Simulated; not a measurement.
**MoSe$_{2}$: single-point calculation (part 2 of 2)**

The same run, continued: MoSe$_{2}$ (6 atoms in the cell); DFT PBEsol+U+J, scalar-relativistic, plane waves, PAW, U = 7 eV, J = 0.5 eV on Mo atom 1 d; U = 7 eV, J = 0.5 eV on Mo atom 2 d, spin-polarised; cutoff 420 eV, 7×7×2 k-mesh, Gaussian smearing of 0.05 eV, collinear spins. The structure derives from an entry of the Crystallography Open Database. It belongs to a series of runs on one base structure; here: from atoms, default search.

Geometry of the input (Å; fractional positions):
```
3.2880  0.0000  0.0000
-1.6440  2.8475  0.0000
0.0000  0.0000  12.9000
Mo 0.3333  0.6667  0.2500
Mo 0.6667  0.3333  0.7500
Se 0.3333  0.6667  0.6250
Se 0.6667  0.3333  0.1250
Se 0.3333  0.6667  0.8750
Se 0.6667  0.3333  0.3750
```

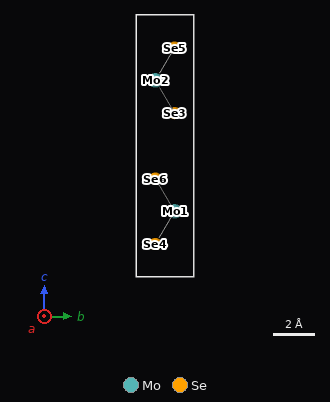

Fig. 1: The structure as given in the input (ball-and-stick view of the cell of the calculation, along the a axis; atoms are numbered from 1 in the order of the input).

**Output, continued**
```
SCF iter   1: F=—  HF=-31479.241013 eV  |F-HF|=—  |Δ(HF+E_count)|=         —  Δρ=3.03e-2 (↑2.83e-3 ↓3.03e-2)  dr2=1.30e0  dr2_m=2.92e-1  M=0.193 μB ∫|m|=1.906 μB  ethr=1.09e-6  ⟨swp⟩=1.0  Hψ=24578  notcnv=0
preconditioner: auto → Kerker (q_TF=auto, 2.607 Å⁻¹)  [metal: Δε(μ)=0.038 eV  Ē_g=9.989 eV  σ=0.050 eV  W_gap=0.37  n_scr=40 (ndim 8)  ℏωp=20.3 eV  f_vac=0.053  D(μ)=2.28/eV (n_scr^D=6)]
spin=Collinear: Kerker preconditioning applied to the charge; magnetization (m = ρ↑ − ρ↓) channel mixes plain (no charge-response kernel on spin).
SCF iter   2: F=—  HF=-31480.126561 eV  |F-HF|=—  |Δ(HF+E_count)|=         —  Δρ=3.85e-3 (↑3.85e-3 ↓1.32e-3)  dr2=3.35e-2  dr2_m=2.98e-3  M=0.443 μB ∫|m|=1.741 μB  ethr=1.09e-6  ⟨swp⟩=1.0  Hψ=18182  notcnv=0
SCF iter   3: F=—  HF=-31480.193864 eV  |F-HF|=—  |Δ(HF+E_count)|=   6.73e-2  Δρ=9.32e-4 (↑7.18e-4 ↓9.32e-4)  dr2=1.10e-3  dr2_m=4.79e-4  M=0.571 μB ∫|m|=2.021 μB  ethr=1.09e-6  ⟨swp⟩=1.0  Hψ=12626  notcnv=0
SCF iter   4: F=—  HF=-31480.198055 eV  |F-HF|=—  |Δ(HF+E_count)|=   4.19e-3  Δρ=1.44e-4 (↑1.44e-4 ↓1.30e-4)  dr2=3.39e-5  dr2_m=1.01e-5  M=0.571 μB ∫|m|=2.152 μB  ethr=1.09e-6  ⟨swp⟩=1.0  Hψ=11265  notcnv=0
SCF iter   5: F=—  HF=-31480.198101 eV  |F-HF|=—  |Δ(HF+E_count)|=   4.66e-5  Δρ=2.89e-5 (↑2.89e-5 ↓2.67e-5)  dr2=2.32e-6  dr2_m=2.18e-7  M=0.571 μB ∫|m|=2.156 μB  ethr=3.69e-8  ⟨swp⟩=1.0  Hψ=10741  notcnv=0
SCF iter   6: F=—  HF=-31480.198101 eV  |F-HF|=—  |Δ(HF+E_count)|=   1.65e-7  Δρ=5.34e-6 (↑5.11e-6 ↓5.34e-6)  dr2=1.04e-7  dr2_m=1.39e-8  M=0.571 μB ∫|m|=2.156 μB  ethr=2.53e-9  ⟨swp⟩=1.0  Hψ=9370  notcnv=0
SCF iter   7: F=—  HF=-31480.198102 eV  |F-HF|=—  |Δ(HF+E_count)|=   9.21e-7  Δρ=2.76e-6 (↑1.87e-6 ↓2.76e-6)  dr2=3.91e-9  dr2_m=5.04e-9  M=0.571 μB ∫|m|=2.157 μB  ethr=1.09e-10  ⟨swp⟩=1.0  Hψ=10953  notcnv=0
SCF iter   8: F=-31480.198102 eV  HF=-31480.198102 eV  |F-HF|=1.24e-10  |Δ(HF+E_count)|=   3.04e-8  Δρ=4.08e-7 (↑4.08e-7 ↓3.00e-7)  dr2=3.15e-10  dr2_m=5.22e-11  M=0.571 μB ∫|m|=2.157 μB  ethr=4.25e-12  ⟨swp⟩=1.0  Hψ=10626  notcnv=0
SCF iter   9: F=-31480.198102 eV  HF=-31480.198102 eV  |F-HF|=1.24e-10  |Δ(HF+E_count)|=    0.00e0  Δρ=4.07e-7 (↑4.07e-7 ↓3.00e-7)  dr2=3.13e-10  dr2_m=5.23e-11  M=0.571 μB ∫|m|=2.157 μB  ethr=1.00e-12  ⟨swp⟩=1.0  Hψ=11413  notcnv=0
SCF 2 converged in 9 iterations: F = -31480.198102 eV  dr2 = 3.13e-10
  greatest PAW one-centre occupation: 1.000 electrons in one spin orbital (limit 2), on the Se atom at site 5 (counted from 0), in its partial waves of l = 2
SCF iter   1: F=—  HF=-31479.255273 eV  |F-HF|=—  |Δ(HF+E_count)|=         —  Δρ=2.96e-2 (↑1.66e-3 ↓2.96e-2)  dr2=1.35e0  dr2_m=2.59e-1  M=0.000 μB ∫|m|=1.943 μB  ethr=1.09e-6  ⟨swp⟩=1.0  Hψ=24553  notcnv=0
preconditioner: auto → Kerker (q_TF=auto, 2.607 Å⁻¹)  [metal: Δε(μ)=0.028 eV  Ē_g=9.991 eV  σ=0.050 eV  W_gap=0.30  n_scr=40 (ndim 8)  ℏωp=20.3 eV  f_vac=0.053  D(μ)=0.71/eV (n_scr^D=4)]
spin=Collinear: Kerker preconditioning applied to the charge; magnetization (m = ρ↑ − ρ↓) channel mixes plain (no charge-response kernel on spin).
SCF iter   2: F=—  HF=-31480.232115 eV  |F-HF|=—  |Δ(HF+E_count)|=         —  Δρ=5.89e-3 (↑5.89e-3 ↓5.47e-3)  dr2=5.35e-1  dr2_m=1.74e-3  M=0.102 μB ∫|m|=1.779 μB  ethr=1.09e-6  ⟨swp⟩=1.0  Hψ=17459  notcnv=0
SCF iter   3: F=—  HF=-31480.230557 eV  |F-HF|=—  |Δ(HF+E_count)|=   1.56e-3  Δρ=1.05e-3 (↑1.05e-3 ↓9.95e-4)  dr2=4.12e-4  dr2_m=1.03e-3  M=0.000 μB ∫|m|=2.039 μB  ethr=1.09e-6  ⟨swp⟩=1.0  Hψ=12111  notcnv=0
SCF iter   4: F=—  HF=-31480.292559 eV  |F-HF|=—  |Δ(HF+E_count)|=   6.20e-2  Δρ=1.29e-4 (↑4.23e-5 ↓1.29e-4)  dr2=2.10e-5  dr2_m=4.82e-6  M=0.000 μB ∫|m|=2.929 μB  ethr=4.48e-7  ⟨swp⟩=1.0  Hψ=10074  notcnv=0
SCF iter   5: F=—  HF=-31480.292587 eV  |F-HF|=—  |Δ(HF+E_count)|=   2.75e-5  Δρ=9.93e-6 (↑9.93e-6 ↓7.30e-6)  dr2=1.73e-7  dr2_m=3.75e-8  M=0.000 μB ∫|m|=2.928 μB  ethr=2.28e-8  ⟨swp⟩=1.0  Hψ=9438  notcnv=0
SCF iter   6: F=-31480.292587 eV  HF=-31480.292587 eV  |F-HF|=4.89e-9  |Δ(HF+E_count)|=   1.49e-7  Δρ=1.91e-6 (↑1.34e-6 ↓1.91e-6)  dr2=7.65e-9  dr2_m=8.50e-10  M=0.000 μB ∫|m|=2.928 μB  ethr=1.09e-10  ⟨swp⟩=1.0  Hψ=10622  notcnv=0
SCF iter   7: F=-31480.292587 eV  HF=-31480.292587 eV  |F-HF|=4.77e-9  |Δ(HF+E_count)|=  2.55e-11  Δρ=1.90e-6 (↑1.34e-6 ↓1.90e-6)  dr2=7.51e-9  dr2_m=8.60e-10  M=0.000 μB ∫|m|=2.928 μB  ethr=8.31e-12  ⟨swp⟩=1.0  Hψ=13061  notcnv=0
SCF 3 converged in 7 iterations: F = -31480.292587 eV  dr2 = 7.51e-9
an SCF from another whole filling of 2 corrected shells (2 electrons), with 16 of the crystal's symmetry operations given up (32 k-points in place of 16), reached no lower state that the run goes on to. This is no proof of a minimum. Whole fillings of corrected shells: 2 of 2 tried, 0 with no close
Symmetry: 4 space group operations
k-points: 32 of 98 (time reversal used)
Initial wavefunctions: those read from a saved state, or passed on in memory by an earlier step or the calling program
iter 1 solved again at ethr=7.90e-12 eV; its pass at ethr=1.09e-6 eV (dr2=7.26e-9 eV) is discarded
SCF iter   1: F=—  HF=-31480.292587 eV  |F-HF|=—  |Δ(HF+E_count)|=         —  Δρ=1.22e-6 (↑1.22e-6 ↓9.50e-7)  dr2=7.26e-9  dr2_m=8.45e-10  M=0.000 μB ∫|m|=2.928 μB  ethr=7.90e-12  ⟨swp⟩=1.0  Hψ=15479  notcnv=0
preconditioner: auto → Resta (q_TF=auto, 2.607 Å⁻¹)  ε∞=5.2  [insulator: Δε(μ)=0.093 eV  Ē_g=9.894 eV  σ=0.050 eV  W_gap=0.79  n_scr=40 (ndim 8)  ℏωp=20.3 eV  f_vac=0.053  D(μ)=1.28/eV (n_scr^D=4)  ε∞_Penn≈5.2]
spin=Collinear: Resta preconditioning applied to the charge; magnetization (m = ρ↑ − ρ↓) channel mixes plain (no charge-response kernel on spin).
SCF iter   2: F=—  HF=-31480.292555 eV  |F-HF|=—  |Δ(HF+E_count)|=   3.17e-5  Δρ=2.79e-5 (↑2.79e-5 ↓2.64e-5)  dr2=2.84e-6  dr2_m=8.21e-8  M=0.000 μB ∫|m|=2.926 μB  ethr=1.09e-6  ⟨swp⟩=1.0  Hψ=10120  notcnv=0
SCF iter   3: F=—  HF=-31480.292586 eV  |F-HF|=—  |Δ(HF+E_count)|=   3.04e-5  Δρ=5.55e-6 (↑3.19e-6 ↓5.55e-6)  dr2=4.39e-8  dr2_m=7.66e-9  M=0.000 μB ∫|m|=2.928 μB  ethr=1.09e-10  ⟨swp⟩=2.0  Hψ=11055  notcnv=0
SCF iter   4: F=-31480.292587 eV  HF=-31480.292587 eV  |F-HF|=2.74e-9  |Δ(HF+E_count)|=   1.24e-6  Δρ=8.59e-7 (↑6.57e-7 ↓8.59e-7)  dr2=4.27e-9  dr2_m=1.24e-10  M=0.000 μB ∫|m|=2.928 μB  ethr=1.09e-10  ⟨swp⟩=1.0  Hψ=7681  notcnv=0
an SCF along what the orbitals of the run's state read of its open shells (or to have them read: on a GPU, or by another smearing), with 20 of the crystal's symmetry operations given up (32 k-points in place of 16), reached no lower state that the run goes on to. This is no proof of a minimum
iter 1 solved again at ethr=7.90e-12 eV; its pass at ethr=1.09e-6 eV (dr2=7.26e-9 eV) is discarded
SCF iter   1: F=—  HF=-31480.292587 eV  |F-HF|=—  |Δ(HF+E_count)|=         —  Δρ=1.22e-6 (↑1.22e-6 ↓9.50e-7)  dr2=7.26e-9  dr2_m=8.45e-10  M=-0.000 μB ∫|m|=2.928 μB  ethr=7.90e-12  ⟨swp⟩=1.0  Hψ=7747  notcnv=0
spin=Collinear: Resta preconditioning applied to the charge; magnetization (m = ρ↑ − ρ↓) channel mixes plain (no charge-response kernel on spin).
SCF iter   2: F=—  HF=-31479.390121 eV  |F-HF|=—  |Δ(HF+E_count)|=   9.02e-1  Δρ=1.86e-2 (↑1.86e-2 ↓1.22e-2)  dr2=2.27e0  dr2_m=1.43e-1  M=-1.257 μB ∫|m|=3.985 μB  ethr=1.09e-6  ⟨swp⟩=1.2  Hψ=9591  notcnv=0
preconditioner: auto → Kerker (q_TF=auto, 2.607 Å⁻¹)  [metal: Δε(μ)=0.041 eV  Ē_g=9.860 eV  σ=0.050 eV  W_gap=0.44  n_scr=40 (ndim 8)  ℏωp=20.3 eV  f_vac=0.045  D(μ)=6.09/eV (n_scr^D=66)]
spin=Collinear: Kerker preconditioning applied to the charge; magnetization (m = ρ↑ − ρ↓) channel mixes plain (no charge-response kernel on spin).
SCF iter   3: F=—  HF=-31479.184790 eV  |F-HF|=—  |Δ(HF+E_count)|=   2.05e-1  Δρ=1.07e-2 (↑9.99e-3 ↓1.07e-2)  dr2=3.57e-2  dr2_m=1.04e-1  M=-1.257 μB ∫|m|=3.518 μB  ethr=5.26e-6  ⟨swp⟩=1.0  Hψ=6183  notcnv=0
SCF iter   4: F=—  HF=-31480.291547 eV  |F-HF|=—  |Δ(HF+E_count)|=    1.11e0  Δρ=1.09e-3 (↑1.09e-3 ↓5.37e-4)  dr2=5.60e-3  dr2_m=3.64e-4  M=-0.000 μB ∫|m|=3.021 μB  ethr=1.47e-5  ⟨swp⟩=1.0  Hψ=5362  notcnv=0
SCF iter   5: F=—  HF=-31480.292586 eV  |F-HF|=—  |Δ(HF+E_count)|=   1.04e-3  Δρ=3.81e-5 (↑3.57e-5 ↓3.81e-5)  dr2=2.63e-6  dr2_m=3.93e-7  M=-0.000 μB ∫|m|=2.931 μB  ethr=1.09e-6  ⟨swp⟩=1.0  Hψ=5034  notcnv=0
an SCF towards Hund's moment on open shells that bore less, with the run's symmetry operations kept, reached no lower state that the run goes on to. This is no proof of a minimum
iter 1 solved again at ethr=7.90e-12 eV; its pass at ethr=1.09e-6 eV (dr2=7.26e-9 eV) is discarded
SCF iter   1: F=—  HF=-31480.292587 eV  |F-HF|=—  |Δ(HF+E_count)|=         —  Δρ=1.22e-6 (↑1.22e-6 ↓9.50e-7)  dr2=7.26e-9  dr2_m=8.45e-10  M=-0.000 μB ∫|m|=2.928 μB  ethr=7.90e-12  ⟨swp⟩=1.0  Hψ=7747  notcnv=0
spin=Collinear: Resta preconditioning applied to the charge; magnetization (m = ρ↑ − ρ↓) channel mixes plain (no charge-response kernel on spin).
SCF iter   2: F=—  HF=-31480.049590 eV  |F-HF|=—  |Δ(HF+E_count)|=   2.43e-1  Δρ=3.14e-2 (↑8.25e-3 ↓3.14e-2)  dr2=2.66e0  dr2_m=2.61e-1  M=-4.000 μB ∫|m|=7.674 μB  ethr=1.09e-6  ⟨swp⟩=1.2  Hψ=10256  notcnv=0
preconditioner: auto → Kerker (q_TF=auto, 2.607 Å⁻¹)  [metal: Δε(μ)=0.039 eV  Ē_g=10.653 eV  σ=0.050 eV  W_gap=0.41  n_scr=40 (ndim 8)  ℏωp=20.3 eV  f_vac=0.041  D(μ)=2.32/eV (n_scr^D=6)]
spin=Collinear: Kerker preconditioning applied to the charge; magnetization (m = ρ↑ − ρ↓) channel mixes plain (no charge-response kernel on spin).
SCF iter   3: F=—  HF=-31480.164673 eV  |F-HF|=—  |Δ(HF+E_count)|=   1.15e-1  Δρ=2.69e-3 (↑2.69e-3 ↓2.53e-3)  dr2=3.04e-2  dr2_m=3.69e-3  M=-4.000 μB ∫|m|=6.290 μB  ethr=2.56e-5  ⟨swp⟩=1.0  Hψ=6229  notcnv=0
SCF iter   4: F=—  HF=-31480.180421 eV  |F-HF|=—  |Δ(HF+E_count)|=   1.57e-2  Δρ=3.09e-4 (↑2.21e-4 ↓3.09e-4)  dr2=3.39e-4  dr2_m=3.28e-5  M=-4.000 μB ∫|m|=5.942 μB  ethr=1.35e-6  ⟨swp⟩=1.0  Hψ=5837  notcnv=0
an SCF towards Hund's moment on open shells that bore less, with the run's symmetry operations kept, reached no lower state that the run goes on to. This is no proof of a minimum
SCF converged after 38 iterations
Magnetization: -0.0000 μB (46.0000 up, 46.0000 down)
Absolute magnetization: 2.9833 μB (∫|ρ↑−ρ↓|, with the PAW one-centre terms)
Spin contamination: 1.6890 ħ² per cell (⟨S²⟩ above its minimum at these occupations)
Per-site moments (μB) at R_I (Å): [(-0.2946065965872752, 1.0274317352800983), (-0.2946065965872755, 1.0274317352800983), (0.13696104480212637, 1.0274317352800986), (0.13696104480212637, 1.0274317352800983), (0.1369610448021263, 1.0274317352800983), (0.1369610448021263, 1.0274317352800986)]
Free energy (F): -31480.292587 eV
Harris-Foulkes:  -31480.292587 eV  (|F-HF|=6.26e-10)
Internal energy: -31480.290987 eV  (E = F + TS)
E sigma→0 (E₀):  -31480.291787 eV
Entropy (-TS):   -0.001600 eV (-0.267 meV/atom)
Fermi energy:    12.469067 eV
--- Per-component energies (eV) ---
  E_band       = -1638.813422
  E_kinetic    = 1371.236564
  E_local      = -12171.432565  (includes V_loc(G=0)·N_el)
  E_nonlocal   = -2076.849624
  E_hartree    = 5761.580731
  E_xc         = -783.038010
  E_vxc        = -855.688706  (∫ρ·V_xc dr)
  E_hubbard    = 12.562069  (on-site DFT+U / exact-exchange correction)
  E_vhub       = -8.792459  (the Hubbard potential's part of the band-sum identity)
  E_paw        = -13760.433465  (= ΣΔE_a)
  E_vpaw       = 579.546798  (= ΣTr[D̂ρ^β])
  E_aug_tail   = -0.002311  (compensation charges beyond the density's cutoff)
  E_ewald      = -9838.366777
  E_core_change = 4.452400  (= ΣΔE_core)
  E_smearing   = -0.001600  (= −TS)
  E_closure    = 0.000000  (closes the sum)
  Σ components = -31480.292587   (vs F -31480.292587, Δ=0.00e0)
--- DFT+U+J on-site energies (Liechtenstein; fll double counting; per corrected site; eV) ---
  site 0 (l=d): U=7.0000  J=0.5000  Tr N=5.2179  E_int=81.189349  E_dc=74.908314  E_U=6.281034
  site 1 (l=d): U=7.0000  J=0.5000  Tr N=5.2179  E_int=81.189349  E_dc=74.908314  E_U=6.281034
--- Forces (eV/Å), atoms counted from 1 ---
  atom   1  Mo     0.00000000    -0.00000000     0.00000000
  atom   2  Mo    -0.00000000     0.00000000     0.00000000
  atom   3  Se    -0.00000000    -0.00000000    -1.12650865
  atom   4  Se    -0.00000000     0.00000000    -1.12650865
  atom   5  Se    -0.00000000    -0.00000000     1.12650865
  atom   6  Se     0.00000000     0.00000000     1.12650865
  max |Σ_I F_I| component: 1.16e-17 eV/Å
--- Stress (GPa, compression-positive) ---
       11.836305      -0.000000       0.000000
       -0.000000      11.836305       0.000000
        0.000000       0.000000      10.094933
  P = ⅓ Tr σ = 11.2558 GPa (112.558 kbar)
--- Band table (eV; the first three rows and the last of 32) ---
  k-point 0 ↑: bands = ["-48.4012", "-48.3999", "-35.3959", "-35.3959", "-35.3958", "-35.3958", "-35.3952", "-35.3952", "-35.3952", "-35.3952", "-35.3618", "-35.3618", "-35.3616", "-35.3616", "-35.3609", "-35.3609", "-35.3607", "-35.3607", "-35.3504", "-35.3502", "-35.3460", "-35.3457", "-22.9628", "-22.9628", "-22.2632", "-22.2632", "-22.2632", "-22.2632", "-2.6981", "-2.4576", "-1.5754", "-1.2042", "4.6933", "5.2607", "9.0758", "9.4347", "10.6499", "10.6499", "10.6782", "10.6782", "10.8653", "10.8717", "10.8717", "10.9183", "10.9183", "11.5458", "15.0500", "15.0500", "15.0889", "15.0889", "15.8675", "15.8675", "16.0364", "16.0364", "17.5497", "17.9991", "20.1698", "20.2977"]
  k-point 1 ↑: bands = ["-48.4005", "-48.4005", "-35.3958", "-35.3958", "-35.3958", "-35.3958", "-35.3952", "-35.3952", "-35.3952", "-35.3952", "-35.3618", "-35.3618", "-35.3618", "-35.3618", "-35.3608", "-35.3608", "-35.3608", "-35.3608", "-35.3503", "-35.3503", "-35.3458", "-35.3458", "-22.9629", "-22.9629", "-22.2632", "-22.2632", "-22.2632", "-22.2632", "-2.5942", "-2.5942", "-1.3761", "-1.3761", "4.9649", "4.9649", "9.2801", "9.2801", "10.6626", "10.6626", "10.6626", "10.6626", "10.8965", "10.8965", "10.8965", "10.8965", "11.1768", "11.1768", "15.0668", "15.0668", "15.0668", "15.0668", "15.9540", "15.9540", "15.9540", "15.9540", "17.8207", "17.8207", "20.3456", "20.3456"]
  k-point 2 ↑: bands = ["-48.3935", "-48.3927", "-35.3957", "-35.3957", "-35.3954", "-35.3953", "-35.3950", "-35.3949", "-35.3944", "-35.3943", "-35.3620", "-35.3619", "-35.3618", "-35.3617", "-35.3613", "-35.3611", "-35.3610", "-35.3607", "-35.3497", "-35.3496", "-35.3455", "-35.3453", "-22.9504", "-22.9504", "-22.3208", "-22.3206", "-22.2753", "-22.2753", "-2.4078", "-2.1719", "-1.4064", "-1.0649", "5.0886", "5.6392", "8.7509", "9.3492", "9.6104", "9.8762", "9.8839", "10.4188", "10.4798", "10.7519", "10.7567", "10.7910", "10.8489", "11.6720", "14.6260", "14.8623", "15.0657", "15.3031", "15.4526", "15.5706", "15.5876", "15.7755", "18.8033", "19.2912", "20.6050", "21.2637"]
  k-point 15 ↓: bands = ["-48.6010", "-48.6010", "-35.3674", "-35.3674", "-35.3665", "-35.3665", "-35.3654", "-35.3654", "-35.3650", "-35.3650", "-35.3355", "-35.3355", "-35.3342", "-35.3342", "-35.3334", "-35.3334", "-35.3329", "-35.3329", "-35.3176", "-35.3176", "-35.3138", "-35.3138", "-23.1030", "-23.1030", "-23.0210", "-23.0210", "-22.4569", "-22.4569", "-0.6034", "-0.6034", "-0.2433", "-0.2433", "6.5694", "6.5694", "6.7492", "6.7492", "7.7860", "7.7860", "8.3524", "8.3524", "9.0012", "9.0012", "10.0817", "10.0817", "10.3344", "10.3344", "13.5969", "13.5969", "14.6822", "14.6822", "15.4843", "15.4843", "16.3330", "16.3330", "18.6553", "18.6553", "19.7924", "19.7924"]
Occupation matrices written to [file]
--- Löwdin populations: 6 sites ---
  site symbol       q [e]    m [muB]
     0     Mo     13.7032    -0.4358
     1     Mo     13.7032    -0.4358
     2     Se     16.0654     0.2206
     3     Se     16.0654     0.2206
     4     Se     16.0654     0.2206
     5     Se     16.0654     0.2206
  spilling = 0.003609 (of n_electrons = 92.000000)
--- Occupation matrices: 2 shells (run DFT+U table (all-electron-ortho-atomic); ε = 2.85e-3) ---
  Mo0 d_4D: site group D3h (-6m2)
  Mo0 d_4D up     Tr n = 2.3911  λ = 0.278 0.278 0.457 0.457 0.921  [2× x2-y2 0.50 E'(1.00) | 2× xz 0.50 E''(1.00) | z2 1.00 A1'(1.00)]
  Mo0 d_4D dn     Tr n = 2.8269  λ = 0.212 0.522 0.522 0.786 0.786  [z2 1.00 A1'(1.00) | 2× xz 0.50 E''(1.00) | 2× x2-y2 0.50 E'(1.00)]
  Mo1 d_4D: site group D3h (-6m2)
  Mo1 d_4D up     Tr n = 2.3911  λ = 0.278 0.278 0.457 0.457 0.921  [2× x2-y2 0.50 E'(1.00) | 2× xz 0.50 E''(1.00) | z2 1.00 A1'(1.00)]
  Mo1 d_4D dn     Tr n = 2.8269  λ = 0.212 0.522 0.522 0.786 0.786  [z2 1.00 A1'(1.00) | 2× xz 0.50 E''(1.00) | 2× x2-y2 0.50 E'(1.00)]
  Tr n, λ and their labels are of the run-group-symmetrised matrices; stabiliser: 24 of 48 elements of G0×{1,Θ} (closed), max defect 2.5e-15 at τ = 6.0e-4
```

**Results in brief**

| quantity | value |
| --- | --- |
| outcome | converged |
| space group (tolerance 0.01 Å) | P6₃/mmc (194) |
| electrons treated | 92 |
| free energy | −31480.2926 eV |
| Fermi energy | 12.469 eV |
| gap on the k-point mesh | none (metallic) |
| net moment of the cell | 0.00 μB |
| integrated absolute moment | 2.98 μB |
| pressure | 11.26 GPa |
| largest force (length of the vector) | 1.127 eV/Å |
| hardware | 4 threads of Arm Neoverse V2, 24 GiB of memory available, shared host |
| wall time | 3.7 min (CPU time 14 min) |
| peak memory | 1.6 GiB |

**Remarks**

The cell is under a pressure of 11.3 GPa at this level, so it is not at its volume of zero pressure.
